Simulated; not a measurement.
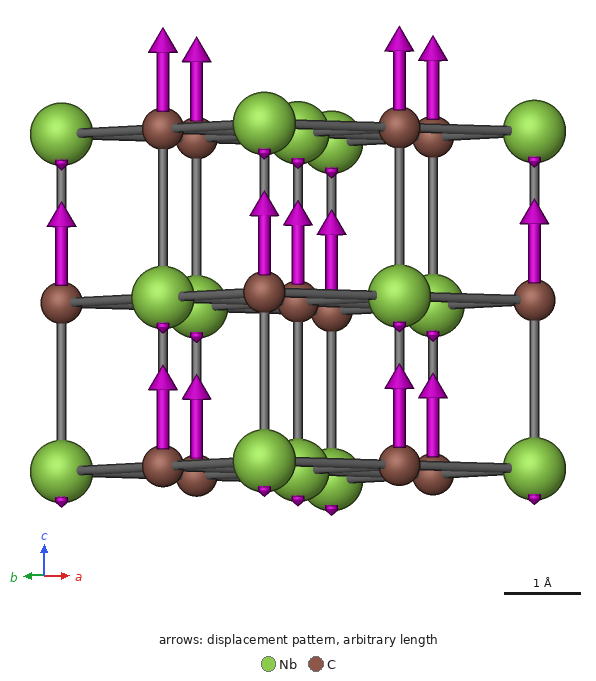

The lowest optical mode of a crystal of NbC, space group Fm-3m (No. 225), at the zone centre. The purple arrows are the displacements of the atoms (eigenvector over the root of the mass), of arbitrary overall length and sign. The picture is a ball-and-stick view of the conventional cell (4 times the calculation's cell), seen from a free direction. Lengths and directions refer to the drawn axes.

Theory: DFT PBE, scalar-relativistic, plane waves, PAW. (plane-wave cutoff 420 eV; k-point mesh 24 × 24 × 24; occupations fermi dirac; smearing width 0.15 eV; no spin polarisation)

The frequencies depend somewhat on the k-mesh and the smearing.

Is the structure stable against all modes at this point?

Answer. Yes: this softest mode has a real frequency, and so have all others here. That speaks for this wave vector alone: the rest of the zone isn't judged here. This is the T₁u mode (triply degenerate; one member of the set is drawn) at 514 cm⁻¹, the only optical level, infrared-active by symmetry. The C sublattice moves against the Nb sublattice, along c; it stretches short C–Nb bonds (2.24 Å); the kinetic energy is shared as C 89 %, Nb 11 %. In this calculation the crystal has no gap, so free carriers would screen its infrared response.

Run time: the PBE phonon run behind this took 1.9 min (wall time) on one thread of Intel Xeon at 2.7 GHz, with a peak memory of 1.2 GiB. Command: `dft run input.yaml --threads 1 --pin off --max-ram 2560MiB --backend cpu --events-out ev --progress --plain --runs-dir out`. The host was shared, and the program was a development build.
